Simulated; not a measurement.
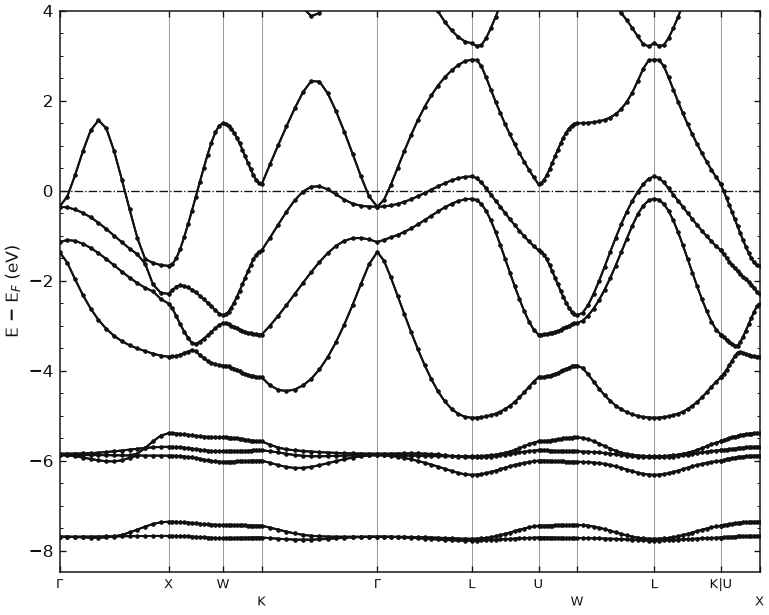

Describe the figure.

Band structure of rocksalt HgTe, space group Fm-3m, 2 atoms in the primitive cell (cubic a = 6.360 Å). Level of theory: r2SCAN, built-in PAW, spin-orbit coupling, no magnetisation, 5×5×5 k mesh, 500 eV cutoff, Fermi-Dirac smearing of 0.05 eV. Energies are counted from the Fermi level.

A metal: 4 spinor bands cross the Fermi level along this path (the two partners of a degenerate pair count as two). Bands cross the Fermi level on Γ–X, X–W, K–Γ, Γ–L, L–U, W–L, L–K and U–X, and not on W–K and U–W. At K the nearest levels lie 1.33 eV below and 0.14 eV above the Fermi level.

The PAW data sets were made with another functional. The k mesh is thin for a metal, so its Fermi level is uncertain. The cell is at −5 GPa in this functional. The usual form of HgTe is zincblende.

Timing: the r2SCAN band structure with spin-orbit coupling behind this (2 atoms in its input) took 72 s (wall time) on 2 threads of Arm Neoverse V1, with a peak memory of 0.87 GiB. The host was shared with other jobs. The program was a development build.
